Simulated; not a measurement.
**CuO: density, localisation and related maps**

```
Cu O
1.0
    -2.91857   -2.87928    0.00000
     2.84043   -2.87928    0.00000
     0.01750    0.01724    5.17634
Cu O
4 4
Direct
  0.75000 0.25000 0.50000
  0.25000 0.75000 0.50000
  0.75000 0.75000 0.00000
  0.25000 0.25000 0.00000
  0.50005 0.50162 0.25011
  0.00005 0.00162 0.25011
  0.49995 0.49838 0.74989
  0.99995 0.99838 0.74989
```

Space group C2/c (the run itself found P-1); a cell that goes back to a database of computed crystals (as listed there, or changed since), not necessarily the ambient phase; computed pressure about −2 GPa in this cell; computed without spin polarisation.

These are results of an electronic-structure code, DFT PBEsol, scalar-relativistic, plane waves, PAW, not measurements.

The density is the valence pseudo-density of a PAW calculation; it isn't the true density close to the nuclei.

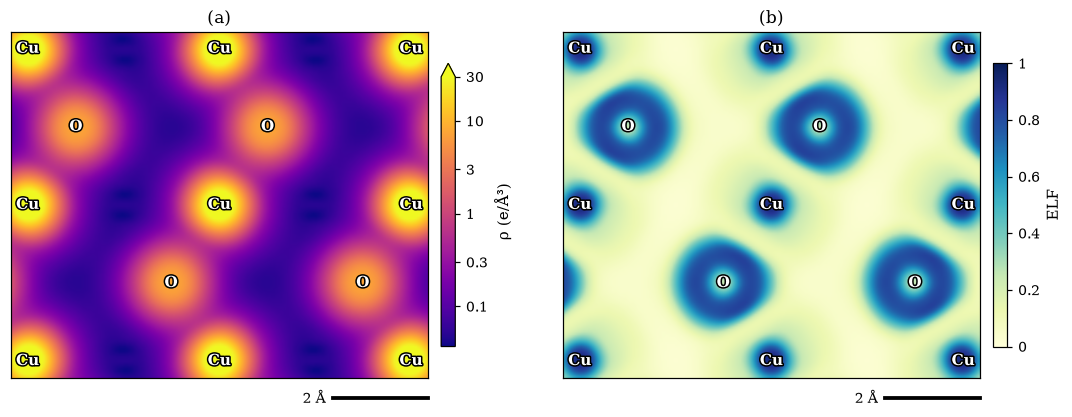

Figure 1. (a) valence pseudo-density; (b) electron localisation function on the (101̄) plane of the conventional cell.

### Interpret the plot.

The section cuts through Cu and O sites. Cu–O (1.94 Å): ρ is about 0.68 e/Å³ halfway; the ELF peaks at about 0.85 in the valence shell of O, 0.6 Å from its nucleus, and is about 0.20 at the midpoint: no localised pair shows between them. Between the atoms the lowest density in this plane is 0.04 e/Å³. The features right at Cu lie inside the PAW spheres, where the map follows smoothed inner orbitals and isn't to be read closely.

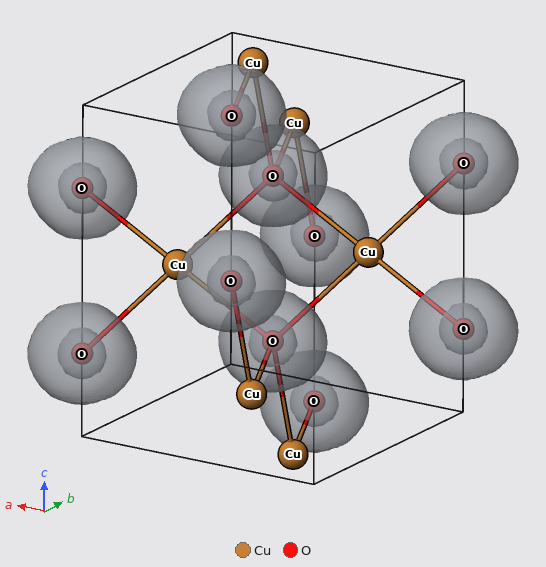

Figure 2. Isosurface of the ELF at 0.7 (grey), seen at an oblique angle. Only the valence region is drawn (cores and ρ < 0.01 e/Å³ removed). Sticks mark near contacts.

### What do the ELF domains correspond to?

At this value the surface marks out four regions wrapped around O (the valence shell of each), counted in one cell of 8 atoms. Regions shared between cells count once.

### Metal or insulator at this level of theory?

It has no gap at the Fermi level in this calculation; for some compounds with open d or f shells that is a failure of the functional, or of the magnetic order tried, and not a property.

Timing: the PBEsol single point behind this (4 atoms in its input) needed 56 s of wall time on one thread of Intel Xeon Platinum 8259CL (Skylake/Cascade Lake), with a peak memory of 0.92 GiB. Command: `dft run input.yaml --threads 1 --pin off --max-ram 2560MiB --backend cpu --events-out ev --progress --plain --runs-dir out`. The host was shared with other jobs. The program was a development build.
